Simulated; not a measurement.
Al

```xyz
6
Lattice="5.9140 -0.0001 0.0531 -2.4851 9.0559 -0.0044 -1.3827 1.5131 1.9263" Properties=species:S:1:pos:R:3 pbc="T T T"
Al    0.3146    6.0373    0.0148
Al    3.2716    6.0373    0.0413
Al    0.1573    3.0186    0.0074
Al    3.1143    3.0186    0.0339
Al    0.0000    0.0000    0.0000
Al    2.9570    0.0000    0.0266
```

Space group P-1; changed on purpose from its base cell (band edges of the strained film's bulk); computed pressure about −3 GPa in this cell.

Computed with DFT PBE, scalar-relativistic, plane waves, PAW.

What will maps of the valence pseudo-density and electron localisation function show?

Al–Al (2.96 Å): the density is about 0.18 e/Å³ at the midpoint; the ELF peaks at about 0.60 between the atoms.
Al–Al (3.02 Å): ρ at the midpoint is about 0.17 e/Å³; the ELF is about 0.50 at the midpoint.

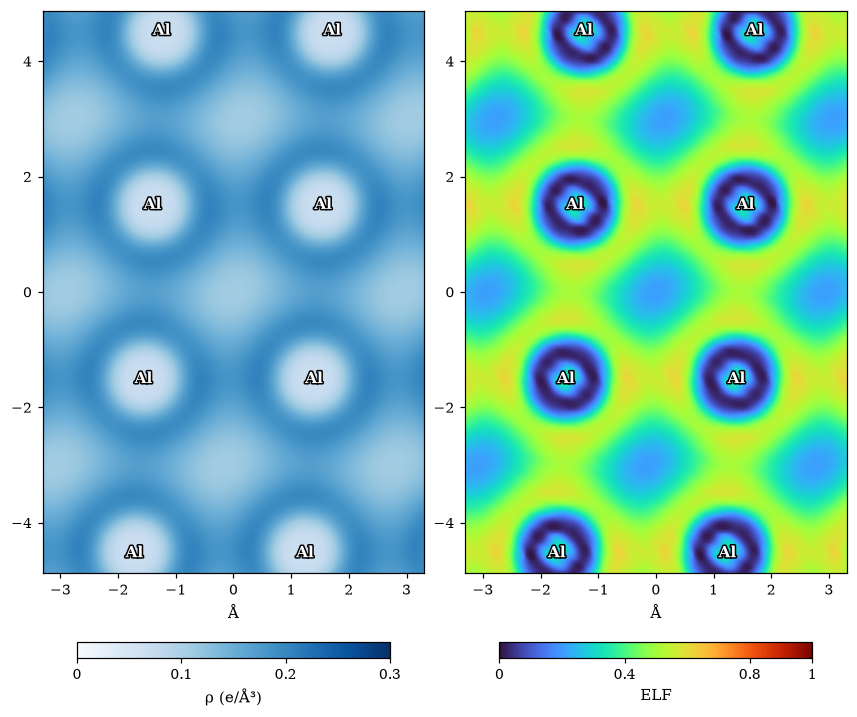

Computed valence pseudo-density and electron localisation function on the (001) plane of the calculation cell, in this order. 

Run time: the PBE single point behind this (6 atoms in its input) took 27 s on 4 threads of Intel Xeon at 2.5 GHz (Skylake/Cascade Lake), with a peak memory of 0.61 GiB. The host was shared with other jobs. The program was a development build.
